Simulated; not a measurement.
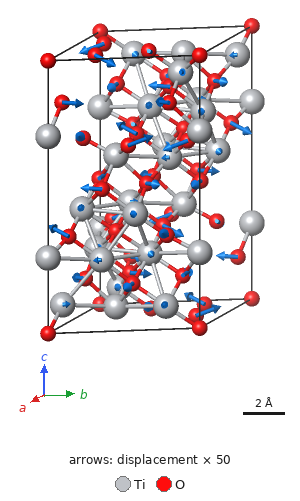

A relaxation of crystalline Ti8O13 (set up in R-3). The starting structure is drawn; blue arrows show the displacements, magnified 50 times.

The picture is a ball-and-stick view of the conventional cell (3 times the calculation's cell), seen slightly off an axis. Lengths and directions refer to the drawn axes.

Case: volume × 0.97, shape and atoms relaxed.

The calculation used DFT r2SCAN, scalar-relativistic, plane waves, PAW.

Input
```yaml
crystal:
  lattice:
    - [3.8241690118, 2.2078850084, 4.6088134228]
    - [-3.8241690118, 2.2078850084, 4.6088134228]
    - [0.0, -4.4157700168, 4.6088134228]
  atoms:
    - { symbol: Ti, position: [0.6857719196, 0.9418299564, 0.1234411933] }
    - { symbol: Ti, position: [0.722793465, 0.722793465, 0.722793465] }
    - { symbol: Ti, position: [0.1234411933, 0.6857719196, 0.9418299564] }
    - { symbol: Ti, position: [0.0581700436, 0.8765588067, 0.3142280804] }
    - { symbol: Ti, position: [0.9418299564, 0.1234411933, 0.6857719196] }
    - { symbol: Ti, position: [0.8765588067, 0.3142280804, 0.0581700436] }
    - { symbol: Ti, position: [0.277206535, 0.277206535, 0.277206535] }
    - { symbol: Ti, position: [0.3142280804, 0.0581700436, 0.8765588067] }
    - { symbol: O, position: [0.0, 0.0, 0.0] }
    - { symbol: O, position: [0.7434373409, 0.8275857644, 0.4199190551] }
    - { symbol: O, position: [0.3569389224, 0.9603704682, 0.2023994021] }
    - { symbol: O, position: [0.4199190551, 0.7434373409, 0.8275857644] }
    - { symbol: O, position: [0.0396295318, 0.7976005979, 0.6430610776] }
    - { symbol: O, position: [0.7976005979, 0.6430610776, 0.0396295318] }
    - { symbol: O, position: [0.8275857644, 0.4199190551, 0.7434373409] }
    - { symbol: O, position: [0.1724142356, 0.5800809449, 0.2565626591] }
    - { symbol: O, position: [0.2023994021, 0.3569389224, 0.9603704682] }
    - { symbol: O, position: [0.9603704682, 0.2023994021, 0.3569389224] }
    - { symbol: O, position: [0.5800809449, 0.2565626591, 0.1724142356] }
    - { symbol: O, position: [0.6430610776, 0.0396295318, 0.7976005979] }
    - { symbol: O, position: [0.2565626591, 0.1724142356, 0.5800809449] }
basis:
  ecutwfc: 500
kpoints:
  mp_grid: { grid: [6, 6, 6] }
hamiltonian:
  xc: r2scan
scf:
  occupations: { method: gaussian, width: 0.02 }
output:
  forces: true
  stress: true
  eigenvalues: true
relax:
  adjacent_minimum: "off"
  f_tol: 0.01
  max_steps: 30
  cell: { stress_tol: 0.1, fix: [volume] }
```

Command:
```bash
dft run input.yaml --threads 4 --pin off --max-ram 10240MiB --backend cpu --events-out ev --progress --plain --runs-dir out
```

Q: Atoms of which element are displaced furthest, and by how much?

A: Oxygen: up to 0.028 Å, against 0.009 Å for titanium.

Q: Describe the change and its energy.

A: After 5 accepted moves (7 points after the start) the energy has fallen by 28.8 meV per cell of the calculation. Largest force component: 0.23 eV/Å at the start, 0.0061 eV/Å at the end. Pressure: 7.11 GPa at the start and 5.79 GPa at the end. The line search rejected the trial step at point 3 of the run, counted from 0. At 1 point the geometry stayed and the basis and grid were re-selected for the new cell (energy shift of less than 0.05 meV per cell of the calculation at most each time). The largest moves relative to the cell, 0.028 Å, are those of O10, O12, O15, O16, O19 and O21. O12 goes roughly along [1 −3 −1]. Largest moves by element: O 0.028 Å, Ti 0.009 Å. The drawn cell changes at constant volume: a = b 7.648 → 7.647 Å (0.0 %), c 13.826 → 13.831 Å (0.0 %). Among the contacts that change: Ti1–O19 2.015 → 2.030 Å, Ti1–O20 2.069 → 2.083 Å, Ti1–Ti8 3.019 → 3.007 Å, Ti1–Ti7 2.990 → 2.982 Å. The space group stays R-3 (No. 148).

Time and hardware: the r2SCAN fixed-volume relaxation behind this (21 atoms in its input) needed 3.4 min of wall time on 4 threads of virtual AMD Turin (Zen 5), with a peak memory of 2.1 GiB. The host was shared, so the time is rough. The program was a development build.
